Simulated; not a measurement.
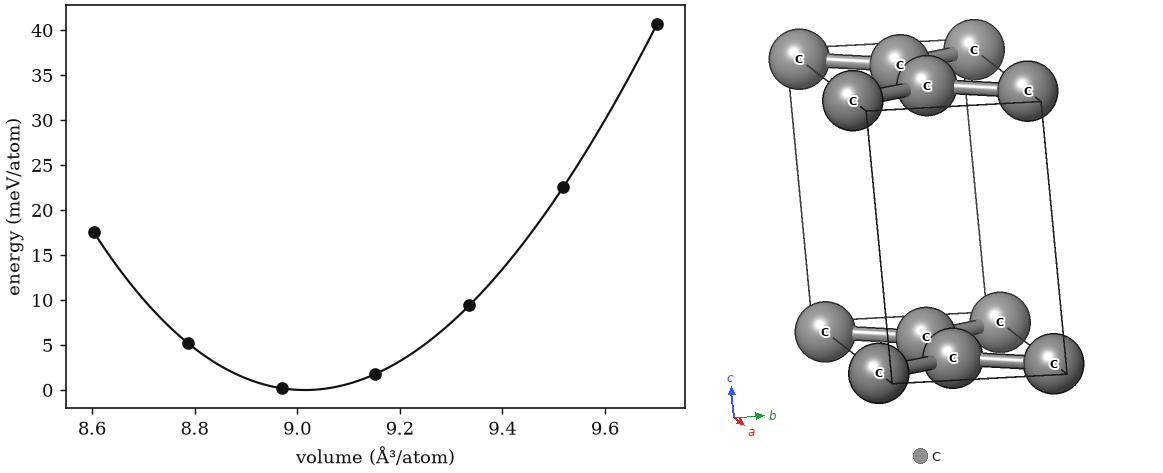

Method: plane-wave DFT, no spin polarisation; energies at scaled volumes of the given cell, shape and fractions fixed, counted from the fit's minimum, third-order Birch-Murnaghan fit. Level: LDA.

k mesh 13×13×8; occupations Fermi–Dirac; smearing width 0.05 eV; potentials built-in PAW; wave cutoff 420 eV; density cutoff 1680 eV.

Cell as given: a = 2.456 Å, b = 2.456 Å, c = 3.765 Å, α = 108.50°, β = 108.50°, γ = 60.00°; 2 atoms.

Caption: Energy against volume for C, space group C2/m (No. 12). The conventional cell is drawn beside the plot.

A third-order Birch–Murnaghan fit gives V0 = 9.02 Å³/atom, B0 = 279 GPa and B′ = 3.5. The energy is 17.58 meV/atom at volume 8.6036 Å³/atom and 40.67 meV/atom at 9.7019 Å³/atom; the lowest computed point is at volume 8.9697 Å³/atom (0.22 meV/atom), and no other minimum shows.

Keep in mind: shape and atomic fractions are frozen while scaling, which makes layered, chain and framework solids too stiff.

Run time: the LDA equation of state behind this (2 atoms in its input) took 17 s of wall time on 2 threads of AMD EPYC 7R43 (Zen 3). The host was shared, so the time is rough. The program was a development build.
